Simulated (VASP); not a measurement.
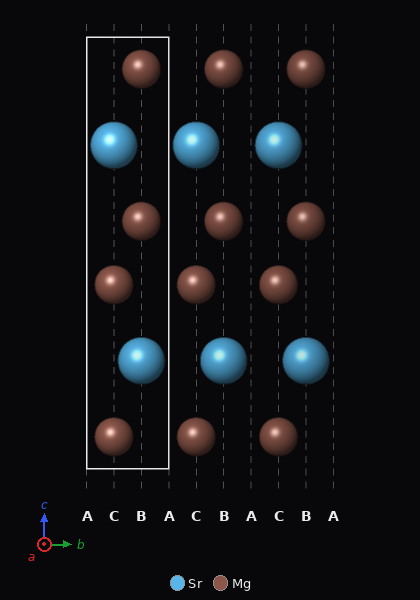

The picture looks along a close-packed row of the hexagonal mesh; c points upwards. The dashed lines mark the three columns A (0, 0), B (1/3, 2/3) and C (2/3, 1/3). The sequence starts with the first layer at or above the cell's origin.

SrMg2 (space group P6_3/mmc, No. 194): a cell listed in the Materials Project, as set up for an electronic-structure calculation.

Read off the stacking sequence over one period.

Answer. Mg(C) – Sr(B) – Mg(C) – Mg(B) – Sr(C) – Mg(B) (six layers in 16.86 Å).

Time and hardware: the PBE single point behind this (6 atoms in its input) took 78 s of wall time on one MPI rank of Intel Xeon Platinum 8488C (Sapphire Rapids). The host was shared with other jobs, which can slow a run.
